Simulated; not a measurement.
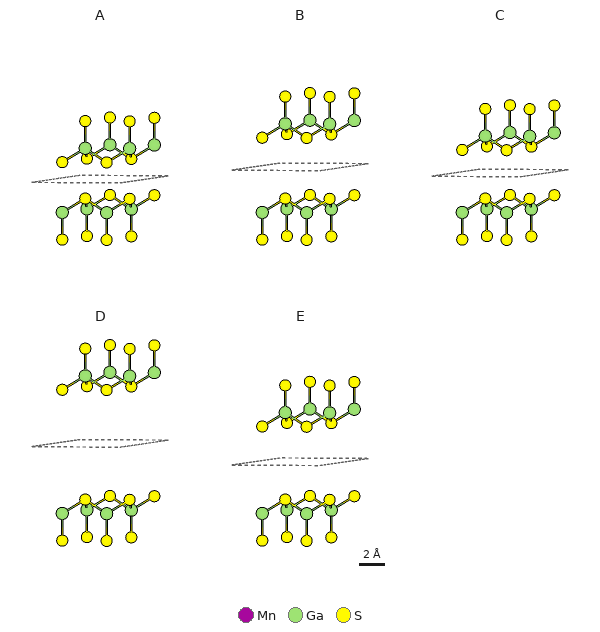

Energy scan for crystalline Mn2Ga2S5 (P-3m1), in which the crystal is pulled apart rigidly along the normal of the (0 0 1) plane of the conventional cell, at a cut between a plane of S below and one of S above, 3.06 Å apart. One cut stands in each cell, which starts 15.0 Å high; nothing is relaxed, and the dashed outline marks the cut. The picture is a ball-and-stick view of the layers on both sides of the cut, seen from the side, nearly along the cut plane.

Computed with DFT PBE+D3(BJ), scalar-relativistic, plane waves, PAW. Set-up: plane-wave cutoff 420 eV; k-point mesh 12 × 12 × 3; occupations gaussian; smearing width 0.15 eV; collinear spin. Energies (free energies at the smearing named) are counted from the relaxed crystal.

Q: Rank the frames from lowest to highest energy.

A: Lowest first: A (the opening 0.00 Å, 0.000 J/m²), C (the opening 1.00 Å, 0.118 J/m²), B (the opening 2.00 Å, 0.218 J/m²), E (the opening 3.00 Å, 0.267 J/m²), D (the opening 6.00 Å, 0.313 J/m²). Over the whole scan: at the widest opening, 6.00 Å, the energy has risen by 0.313 J/m², and it is still rising, so the work of separation is somewhat larger. The steepest rise lies between 0.50 Å and 1.00 Å, with a mean traction of about 1.4 GPa. Pressing the cut together by 0.30 Å costs 0.038 J/m².

Timing: 7 of the runs behind this (PBE+D3(BJ) single point; inputs of 9 atoms) needed 62 s to 1.7 min of wall time each (median 69 s), on 2 threads of Arm Neoverse V1. Launch command: `dft run input.yaml --threads 2 --pin off --max-ram 5120MiB --backend cpu --events-out ev --progress --plain --runs-dir out`. The hosts were shared, and the program was a development build.
